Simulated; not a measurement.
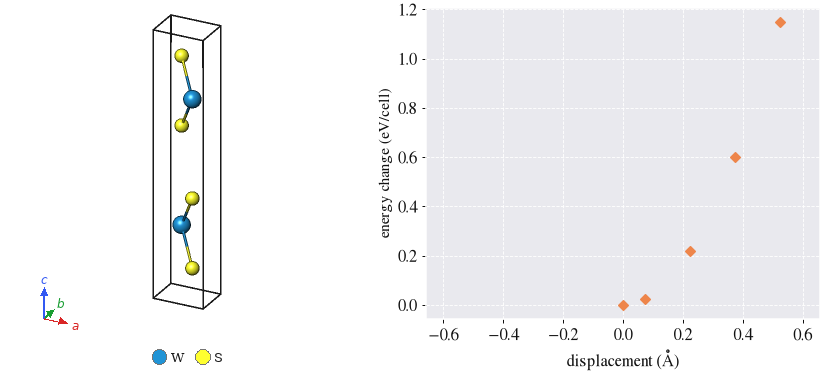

The plot gives the computed energy change against displacement for WS₂, space group P6_3/mmc (No. 194). The cell is drawn beside the plot.

Starting cell:
```
CELL_PARAMETERS angstrom
3.18000 0.00000 0.00000
-1.59000 2.75396 0.00000
0.00000 0.00000 12.50000
ATOMIC_POSITIONS crystal
W 0.33333 0.66667 0.25000
W 0.66667 0.33333 0.75000
S 0.33333 0.66667 0.62000
S 0.66667 0.33333 0.12000
S 0.33333 0.66667 0.88000
S 0.66667 0.33333 0.38000
```

Method: one atom of a crystal moved along a line, all else fixed, by plane-wave density functional theory with PAW datasets, free energies less that of the undisturbed cell; scalar-relativistic. Level: PBEsol, no spin polarisation.

wave cutoff 420 eV; k mesh 12×12×4; occupations Gaussian; smearing width 0.05 eV; k shift (0, 0, 0) (mesh steps); start as given; moved atom 3; direction (−0.5, −0.866, 0) (Cartesian unit vector).

The points at displacement −0.45, −0.15, 0.3 and 0.6 follow from computed ones by symmetry.

The points at displacement −0.600 Å, −0.450 Å, −0.300 Å, −0.150 Å, 0.150 Å, 0.300 Å, 0.450 Å and 0.600 Å are left out of the plot. What values does the calculation give there?

```csv
displacement (Å),energy change (eV/cell)
-0.600,1.47
-0.450,0.86
-0.300,0.39
-0.150,0.10
0.150,0.10
0.300,0.39
0.450,0.86
0.600,1.47
```

Caveats: reference crystal is not relaxed.

Timing: 9 of the runs behind this (PBEsol single point; inputs of 6 atoms) took 5 to 68 s of wall time each (median 44 s), on 2 threads of Arm Neoverse V2. Launch command: `dft run input.yaml --threads 2 --pin off --max-ram 5120MiB --backend cpu --events-out ev --progress --plain --runs-dir out`. The hosts were shared, so the times are rough. The program was a development build.
